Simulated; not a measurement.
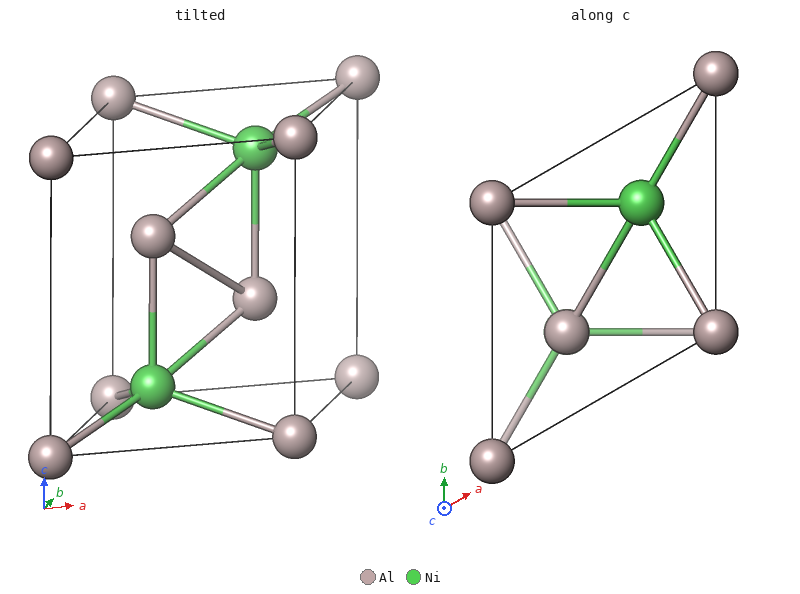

Crystal structure, ball-and-stick style, seen slightly off an axis and along the c axis. Thin lines show the conventional unit cell, with boundary atoms drawn in all their periodic places.

The box has a = 4.007 Å, b = 4.007 Å, c = 4.862 Å, α = 89.43°, β = 88.85°, γ = 60.00°.

> What ratio of elements does the structure have?

Al3Ni2. The cell holds 3 Al, 2 Ni, counting shared atoms by their share.

> Determine the space group.

P-1 (No. 2).

The initial geometry was a structure listed in the Materials Project. The cell was then strained or its atoms displaced on purpose. It was set up as input for a calculation with the program.

Cost: the r2SCAN relaxation behind this was stopped at its time limit after 12 min of wall time on one thread of Intel Xeon at 2.5 GHz (Skylake/Cascade Lake). Shared host; development build.
